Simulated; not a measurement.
System: LaSb$_{12}$Os$_{4}$.

```
La Sb Os
1.0
     9.36621    0.00000    0.00000
     0.00000    9.36621    0.00000
     0.00000    0.00000    9.36621
La Sb Os
2 24 8
Direct
  0.00000 0.00000 0.00000
  0.50000 0.50000 0.50000
  0.15736 0.34039 0.00000
  0.65736 0.84039 0.50000
  0.34264 0.15961 0.50000
  0.84264 0.65961 0.00000
  0.15736 0.65961 0.00000
  0.65736 0.15961 0.50000
  0.84264 0.34039 0.00000
  0.34264 0.84039 0.50000
  0.00000 0.84264 0.34039
  0.50000 0.34264 0.84039
  0.00000 0.15736 0.65961
  0.50000 0.65736 0.15961
  0.50000 0.34264 0.15961
  0.00000 0.84264 0.65961
  0.00000 0.15736 0.34039
  0.50000 0.65736 0.84039
  0.15961 0.50000 0.34264
  0.65961 0.00000 0.84264
  0.34039 0.00000 0.15736
  0.84039 0.50000 0.65736
  0.34039 0.00000 0.84264
  0.84039 0.50000 0.34264
  0.65961 0.00000 0.15736
  0.15961 0.50000 0.65736
  0.25000 0.25000 0.75000
  0.75000 0.75000 0.25000
  0.25000 0.25000 0.25000
  0.75000 0.75000 0.75000
  0.25000 0.75000 0.25000
  0.75000 0.25000 0.75000
  0.75000 0.25000 0.25000
  0.25000 0.75000 0.75000
```

Space group Im-3; a cell that goes back to a database of computed crystals (as listed there, or changed since), not necessarily the ambient phase; computed pressure about 2 GPa in this cell; computed without spin polarisation.

Computed with an electronic-structure code, DFT, PBE, plane-wave PAW, default files, scalar-relativistic.

What will maps of the valence pseudo-density and electron localisation function show?

Sb–Os (2.64 Å): ρ at the midpoint is about 0.5 e/Å³; the ELF reaches about 0.50 near the midpoint.

Does the calculation make it a metal, or give it a gap?

It is metallic or semimetallic at this level of theory: no gap opens.

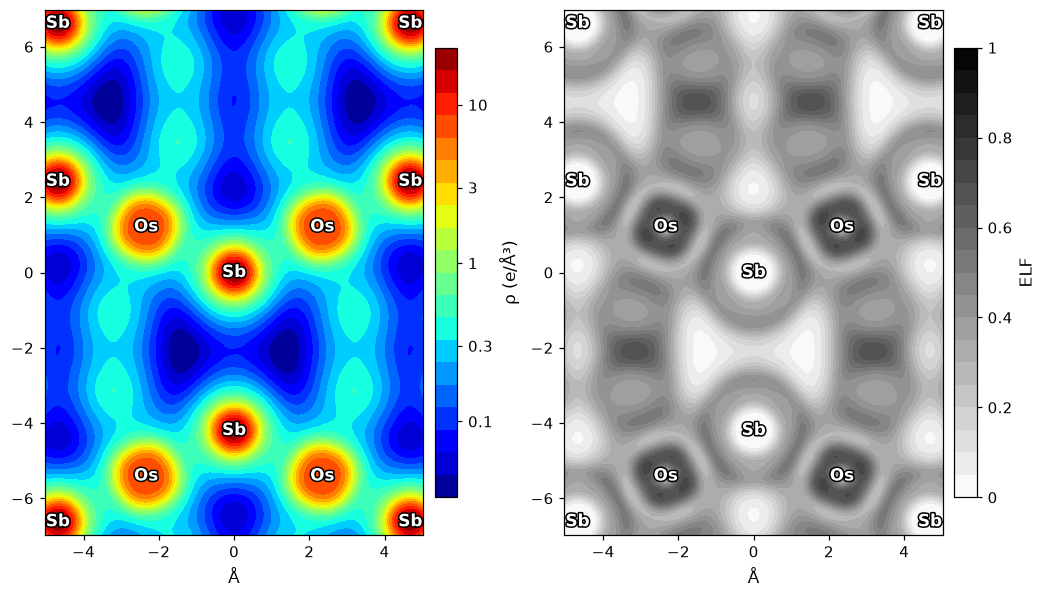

Computed valence pseudo-density and electron localisation function on the (11̄0) plane of the conventional cell, in this order. 

The density is the valence pseudo-density of a PAW calculation; it isn't the true density close to the nuclei.

The run behind this (17 atoms in its input) needed 85 s of wall time on one thread of Arm Neoverse V2. The command was `dft run input.yaml --threads 1 --pin off --max-ram 2560MiB --backend cpu --events-out ev --progress --plain --runs-dir out`. The host was shared, so the time is rough. The program was a development build.
